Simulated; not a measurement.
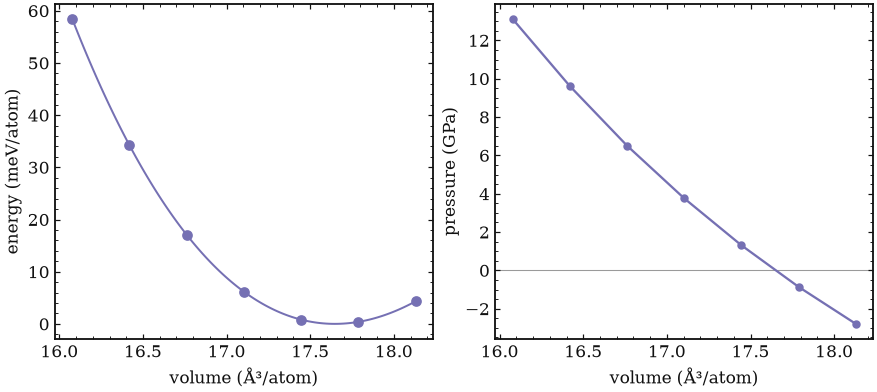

The figure shows the energy and pressure against volume for NiSb, space group P6_3/mmc (No. 194).

Cell as given: a = 3.928 Å, b = 3.928 Å, c = 5.120 Å, α = 90.00°, β = 90.00°, γ = 120.00°; 4 atoms.

How it was computed, with an electronic-structure code: plane-wave DFT, collinear spins; energies at scaled volumes of the given cell, shape and fractions fixed, counted from the fit's minimum, third-order Birch-Murnaghan fit. Level: PBE, collinear spin.

k mesh 8×8×5; occupations Fermi–Dirac; smearing width 0.05 eV; potentials built-in PAW; wave cutoff 420 eV; density cutoff 1680 eV.

**What equilibrium volume and bulk modulus follow from the curve?**

A third-order Birch–Murnaghan fit gives V0 = 17.65 Å³/atom, B0 = 111 GPa and B′ = 5.2.

**What does the pressure do across the range?**

It falls from 13.12 GPa at volume 16.08 Å³/atom to −2.79 GPa at 18.13 Å³/atom, and changes sign near 17.65 Å³/atom.

Caveats: the atomic fractions, and in a volume scan the shape, are frozen while scaling, which makes layered, chain and framework solids too stiff.

Run time: a run of the PBE equation of state behind this (4 atoms in its input) needed 88 s on one thread of Intel Xeon at 2.3 GHz. The host was shared, and the program was a development build.
